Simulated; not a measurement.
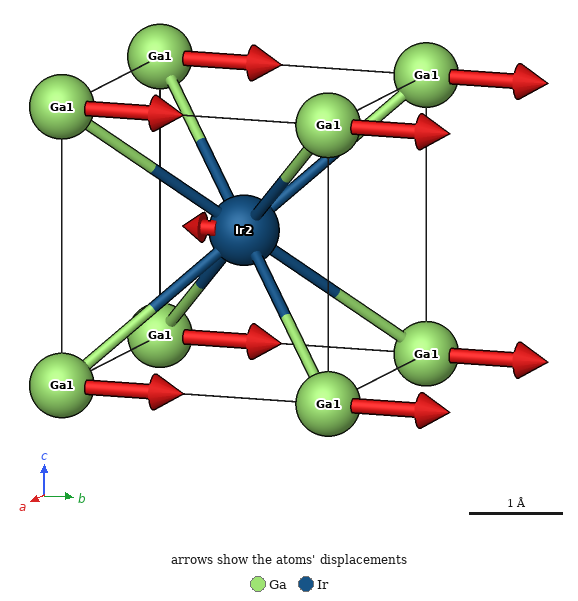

The lowest optical mode of solid GaIr, space group Pm-3m (No. 221), at the zone centre. The red arrows give the relative displacements of the atoms. The picture is a ball-and-stick view of the cell of the calculation, seen slightly off an axis.

Level of theory: DFT PBE, scalar-relativistic, plane waves, PAW.

Input
```yaml
crystal:
  lattice:
    - [3.0575798997, 0.0, 0.0]
    - [0.0, 3.0575798997, 0.0]
    - [0.0, 0.0, 3.0575798997]
  atoms:
    - { symbol: Ga, position: [0.0, 0.0, 0.0] }
    - { symbol: Ir, position: [0.5, 0.5, 0.5] }
basis:
  ecutwfc: 420
kpoints:
  mp_grid: { grid: [20, 20, 20] }
hamiltonian:
  xc: pbe
scf:
  occupations: { method: fermi_dirac, width: 0.15 }
output:
  eigenvalues: true
phonons:
  method: dfpt
  eigenvectors: true
```

Launched with:
```bash
dft run input.yaml --threads 1 --pin off --max-ram 2560MiB --backend cpu --events-out ev --progress --plain --runs-dir out
```

The frequencies depend somewhat on the k-mesh and the smearing.

**Is this crystal at a minimum with respect to the drawn distortion?**

Yes: this softest mode has a real frequency, and so have all others here. That speaks for this wave vector alone: the rest of the zone wasn't checked in this run. This is the T₁u mode (triply degenerate; one member of the set is drawn) at 167 cm⁻¹, the only optical level, infrared-active by symmetry. The Ga sublattice moves against the Ir sublattice, along b; the kinetic energy is shared as Ga 73 %, Ir 27 %. The crystal is a metal, so free carriers screen the infrared response.

Cost: the PBE phonon run behind this took 1.8 min on one thread of Arm Neoverse V1, with a peak memory of 1.4 GiB. The host was shared, so the time is rough. The program was a development build.
